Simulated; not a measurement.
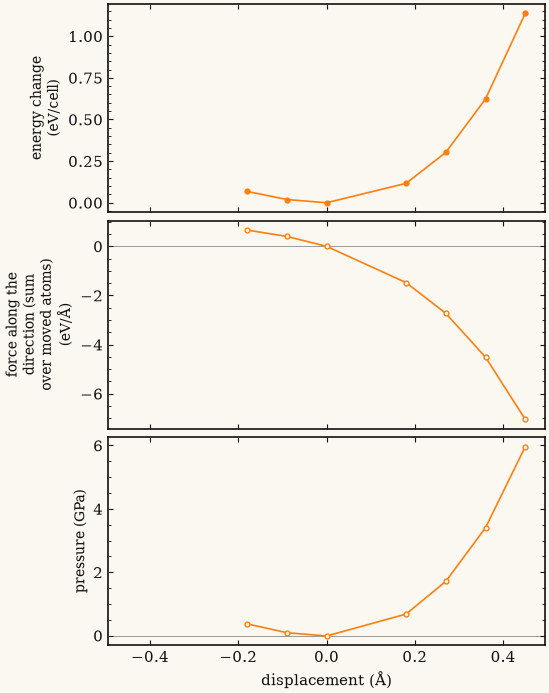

Plotted: energy change, force along the direction (sum over moved atoms) and pressure against displacement for ZnS, space group P6_3mc (No. 186).

The given structure:
```xyz
4
Lattice="3.8455 0.0000 0.0000 -1.9227 3.3303 0.0000 0.0000 0.0000 6.3053" Properties=species:S:1:pos:R:3 pbc="T T T"
Zn    0.0000    2.2202    0.0329
Zn    1.9227    1.1101    3.1856
S     0.0000    2.2202    2.3946
S     1.9227    1.1101    5.5473
```

Calculation: one atom of a crystal moved along a line, all else fixed, by plane-wave density functional theory with PAW datasets, free energies less that of the undisturbed cell, pressure positive in compression; scalar-relativistic. Level: PBE, no spin polarisation.

- wave cutoff: 420 eV
- k mesh: 12×12×4
- occupations: Gaussian
- smearing width: 0.05 eV
- k shift: (0, 0, 0) (mesh steps)
- start: relaxed
- moved atom: 1
- direction: (−0.8158, −0.471, −0.3356) (Cartesian unit vector)

The points at displacement −0.45 Å, −0.36 Å and −0.27 Å are left out of the plot. What values does the calculation give there?

```
displacement (Å)  energy change (eV/cell)  force along the direction (sum over moved atoms) (eV/Å)  pressure (GPa)
           -0.45                     0.30                                                     0.92           1.570
           -0.36                     0.21                                                     0.89           1.166
           -0.27                     0.14                                                     0.82           0.749
```

Cost: 10 of the runs behind this (PBE single point; inputs of 4 atoms) needed 11 to 42 s of wall time each (median 24 s), on one thread of Arm Neoverse V2. Launch command: `dft run input.yaml --threads 1 --pin off --max-ram 2560MiB --backend cpu --events-out ev --progress --plain --runs-dir out`. The hosts were shared, so the times are rough. The program was a development build.
